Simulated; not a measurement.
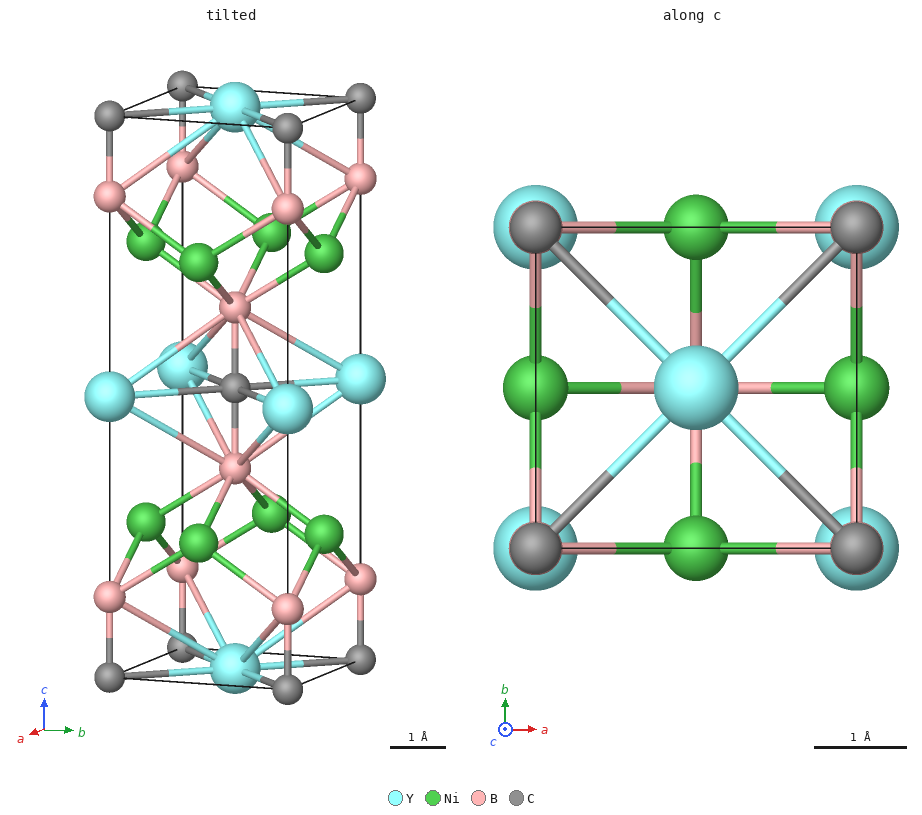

Ball-and-stick drawing of the structure, looking slightly off an axis and along the c axis. The conventional unit cell is drawn as a box. Cell: a = 3.52 Å, b = 3.52 Å, c = 10.41 Å, α = 90.00°, β = 90.00°, γ = 90.00°.

The structure was taken from a structure listed in the Materials Project. Earlier steps of the study may have refined or changed the cell and positions. It was run through an electronic-structure code as a DFT input.

> Caption:

Chemical formula YNi2B2C. The symmetry is that of I4/mmm (No. 139), on a body-centred tetragonal lattice. In the cell are 2 Y, 4 Ni, 4 B, 2 C, which makes 2 formula units. Y is coordinated by eight B and four C (about 2.9 Å to B, 2.5 Å to C). Around each Ni lie four B in a distorted tetrahedral arrangement at about 2.1 Å. B is surrounded by four Y, four Ni and one C (about 2.9 Å to Y, 2.1 Å to Ni, 1.5 Å to C). C bonds to four Y and two B in a distorted octahedral arrangement (about 2.5 Å to Y, 1.5 Å to B). Not all metal-metal contacts are counted. The bonds build a three-dimensional framework.

Setup: DFT r2SCAN, scalar-relativistic, plane waves, PAW; a basis cut at 500 eV, k-points about 0.18 Å⁻¹ apart, Gaussian smearing of 0.1 eV, no spin polarisation (a spin-restricted run, not always the ground state).

> What is the band gap, if any?

A metal: bands cross the Fermi level.

> Predict the Bader charges.

Y +1.85 e; Ni -0.14 e; B +0.47 e; C -2.52 e.

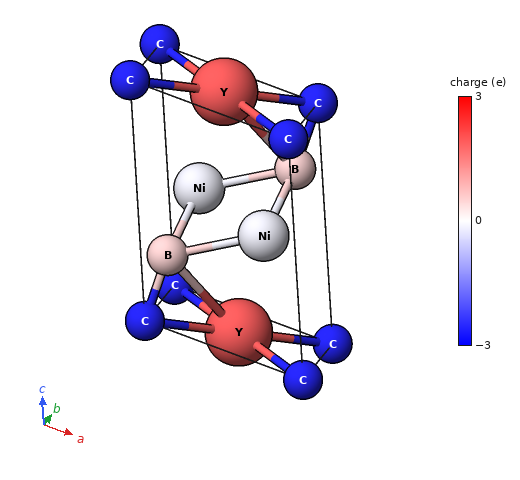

The atoms coloured by those charges. The run's cell of 6 atoms is drawn in a reduced setting, so axes and origin can differ from the first picture.

> Do the forces and the stress vanish for this geometry?

Yes. All forces vanish to within 0.01 eV/Å. The pressure is 0.0 GPa, close to zero.

A run of the r2SCAN single point behind this (6 atoms in its input) took 3.4 min on 2 threads of Arm Neoverse V1, with a peak memory of 1.8 GiB. Launch command: `dft run input.yaml --threads 2 --pin off --max-ram 5120MiB --backend cpu --events-out ev --progress --plain --runs-dir out`. The host was shared, so the time is rough. The program was a development build.
